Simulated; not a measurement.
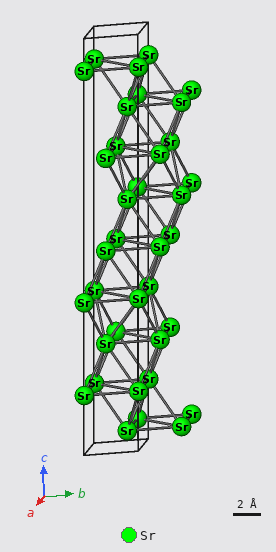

Reference structure: solid Sr (set up in C2/m). Style: ball-and-stick. Shown: the conventional cell (3 times the calculation's cell), repeated 2 × 2 × 1 with one cell outlined, slightly off an axis. Lengths and directions refer to the drawn axes.

Level of theory: DFT r2SCAN, scalar-relativistic, plane waves, PAW. (plane-wave cutoff 500 eV; occupations gaussian; smearing width 0.1 eV; no spin polarisation) The k-mesh is chosen for each cell (12×12×4, 18×18×8).

Now this is done to it. Every strontium atom is replaced by zinc, which gives Zn. Cell and atoms are relaxed again (to zero pressure within 0.1 GPa, forces under 0.01 eV/Å).

Predict the response.

The volume per atom goes from 56.97 to 14.17 Å³. The drawn cell changes as follows: a = b 4.308 → 2.739 Å (−36.4 %), c 31.891 → 19.661 Å (−38.3 %), α 90.1° → 89.8°, β 89.9° → 90.2°, γ 120.0° → 120.1°; the volume changes by −75.1 %. The space group stays C2/m (No. 12).

Drawn alike, the variant:

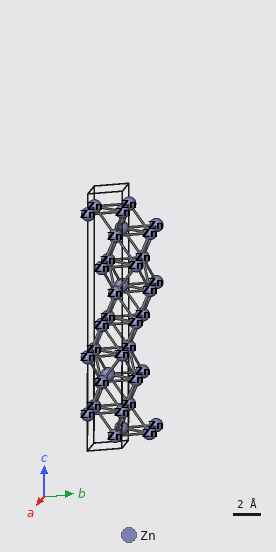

Of two of the runs behind this (r2SCAN cell relaxation; inputs of 3 atoms), the shorter needed 1.7 min of wall time and the longer 3.9 min, on 1 to 2 threads (processor not recorded). The program was a development build.
